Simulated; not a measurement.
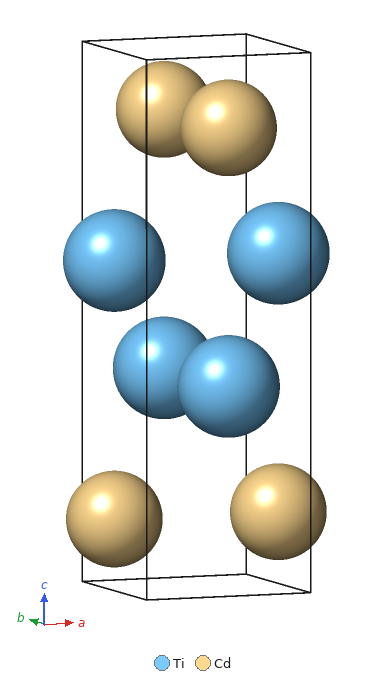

The crystal in a spheres-only representation, seen slightly off an axis. The wireframe shows the conventional unit cell.

> What composition does the cell have?

TiCd. The cell holds 2 Ti, 2 Cd, counting shared atoms by their share.

> What lattice type does the structure have?

Primitive tetragonal.

> What space-group symmetry does the structure have?

P4/nmm (No. 129), with Ti on 2c and Cd on 2c.

It goes back to a structure as deposited in the Crystallography Open Database. It was relaxed at fixed volume with DFT PBEsol, scalar-relativistic, plane waves, PAW.

Run time: the PBEsol fixed-volume relaxation behind this took 1.7 min (wall time) on one thread of Arm Neoverse V2. Shared host; development build.
